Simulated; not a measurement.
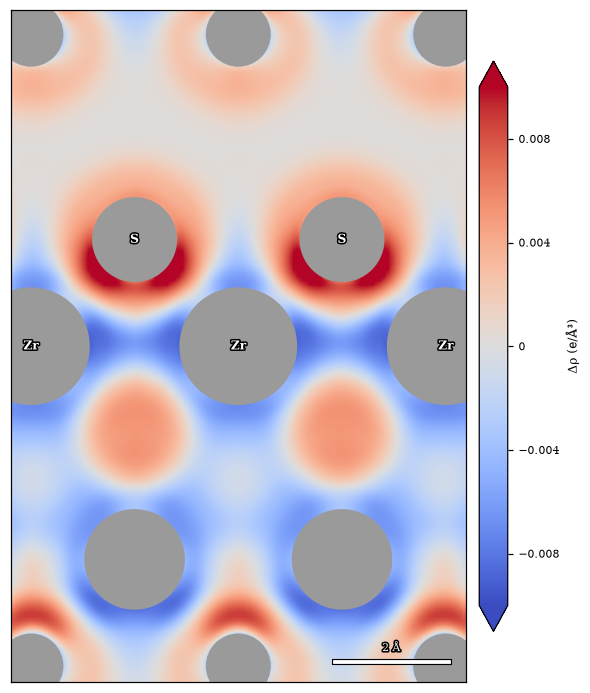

ZrS₃: difference of two self-consistent densities at the same geometry, ρ(r2SCAN) − ρ(PBE), on the (101) plane of the conventional cell. Grey discs cover the cores, where the PAW densities can't be compared. Cores are masked to 1.0 Å (Zr) and 0.7 Å (S).

Space group P2_1/m; not relaxed (largest force 0.4 eV/Å). The cell comes from a database of computed structures, not from a measurement.

Both runs: unnamed code, scalar-relativistic, plane waves and PAW, same cutoff, k-points and PAW files (made with PBE).

Q: What differs between the two levels of theory?

A: Against PBE, and outside the masked cores, the largest gain lies at the edge of the masked core of S, and the largest loss lies at the edge of the masked core of Zr.
Bader charges are Zr +2.01 and S −1.07 to −0.47 e with PBE and Zr +2.12 and S −1.13 to −0.49 e with r2SCAN.
At this volume the pressure is 1 GPa with PBE and 0 GPa with r2SCAN.
The gap on the mesh is 1.15 eV with PBE and 1.50 eV with r2SCAN.

Run times: 100 s (r2SCAN) and 81 s (base cell), on 2 threads of AMD EPYC 7R43 64-Core Processor (Zen 3), with other jobs on the host.
